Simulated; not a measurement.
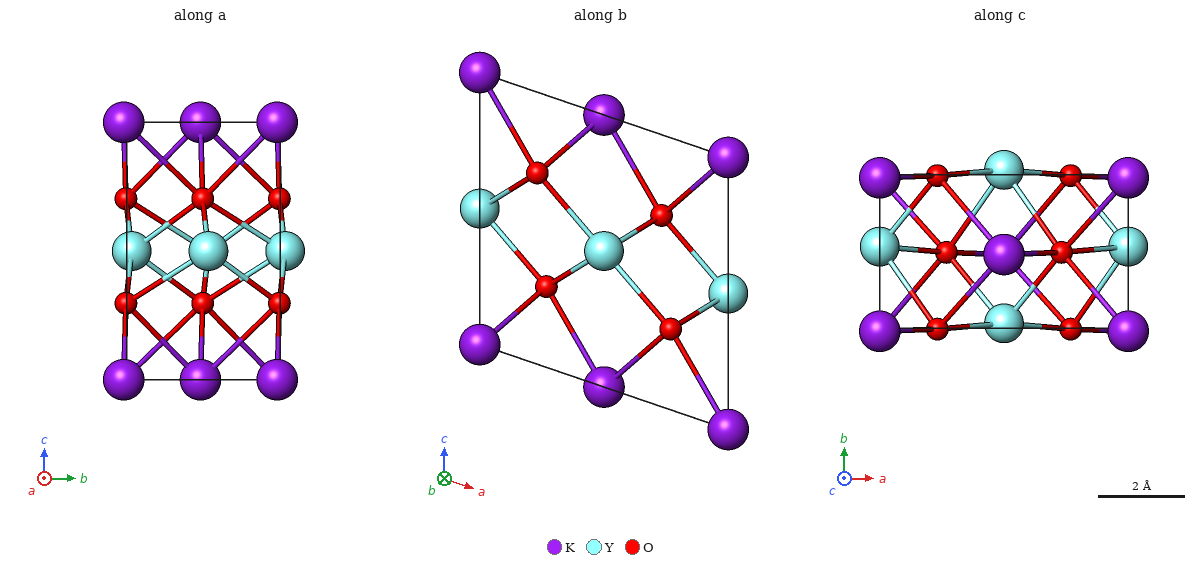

An orthographic ball-and-stick view of the structure, along the a axis, along the b axis and along the c axis. The conventional unit cell is drawn as a box.

Lattice: a = 6.122 Å, b = 3.578 Å, c = 6.343 Å, α = 90.00°, β = 108.88°, γ = 90.00°.

The composition is KYO2.

Lattice type?

Base-centred monoclinic.

Which of the 230 space groups is it?

C2 (No. 5), with K on 2a, Y on 2b and O on 4c.

Is the bonded network molecular, chain-like, layered or three-dimensional?

With all bonds counted the structure is a three-dimensional framework. Leaving out the bonds to K, what remains is YO2 layers parallel to (001).

It derives from a structure listed in the Materials Project. The cell was then strained or its atoms displaced on purpose. A calculation with the program used it as input.

At this level of theory the cell isn't at rest (force components up to 1.1 eV/Å), so its distances can differ from those at equilibrium, the more so the softer the solid.

Time and hardware: the PBE single point behind this (4 atoms in its input) took 23 s of wall time on one thread (processor not recorded). Command: `dft run input.yaml --threads 1 --pin off --max-ram 1331MiB --backend cpu --events-out ev --progress --plain --runs-dir out`. The program was a development build.
